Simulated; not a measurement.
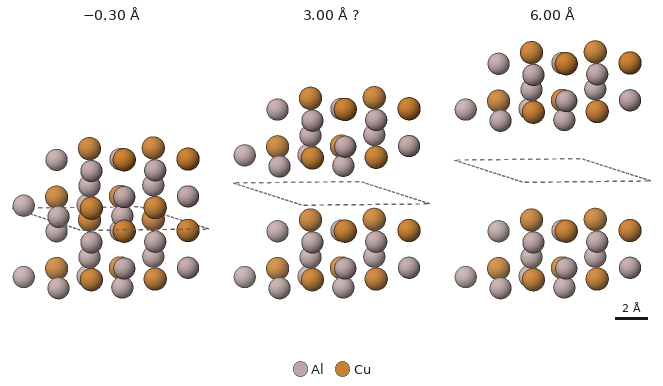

Energy scan for crystalline Al$_{3}$Cu$_{2}$ (P-3m1), in which the crystal is pulled apart rigidly along the normal of the (0 0 1) plane of the conventional cell, at a cut between a plane of Cu below and one of Al above, 0.79 Å apart. One cut stands in each cell, which starts 10.0 Å high; nothing is relaxed, and the dashed outline marks the cut. Style: spheres-only. Shown: the layers on both sides of the cut, from the side, nearly along the cut plane.

All numbers below come from DFT PBEsol, scalar-relativistic, plane waves, PAW. Set-up: plane-wave cutoff 420 eV; k-point mesh 13 × 13 × 5; occupations gaussian; smearing width 0.15 eV; no spin polarisation. Energies (free energies at the smearing named) are counted from the relaxed crystal.

| opening (Å) | ΔE per area (J/m²) |
| --- | --- |
| −0.30 | 0.548 |
| −0.15 | 0.117 |
| 0.00 | 0.000 |
| 0.25 | 0.207 |
| 0.50 | 0.652 |
| 0.75 | 1.154 |
| 1.00 | 1.628 |
| 1.50 | 2.370 |
| 2.00 | 2.841 |
| 3.00 | ? |
| 4.50 | 3.403 |
| 6.00 | 3.414 |

### Estimate the missing energy from the other rows, and compare with the calculation.

A straight line between the two neighbours gives 3.066 J/m². A cubic through the four nearest rows (1.50, 2.00, 4.50, 6.00) gives, with Lagrange weights, (−0.6667)(2.370) + (1.3500)(2.841) + (0.4000)(3.403) + (−0.0833)(3.414) = 3.332 J/m². The calculation gives 3.270 J/m², so the cubic is 0.062 J/m² too high and the straight line 0.204 J/m² too low, as the curve bends downwards here.

The whole profile:

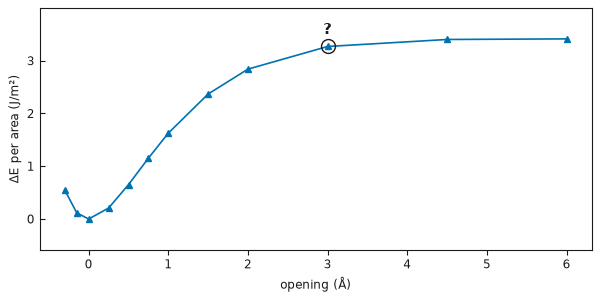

Time and hardware: 12 of the runs behind this (PBEsol single point; inputs of 10 atoms) took 14 to 32 s of wall time each (median 23 s), on 2 threads of Intel Xeon 6975P-C (Granite Rapids). Launch command: `dft run input.yaml --threads 2 --pin off --max-ram 5120MiB --backend cpu --events-out ev --progress --plain --runs-dir out`. The hosts were shared, so the times are rough. The program was a development build.
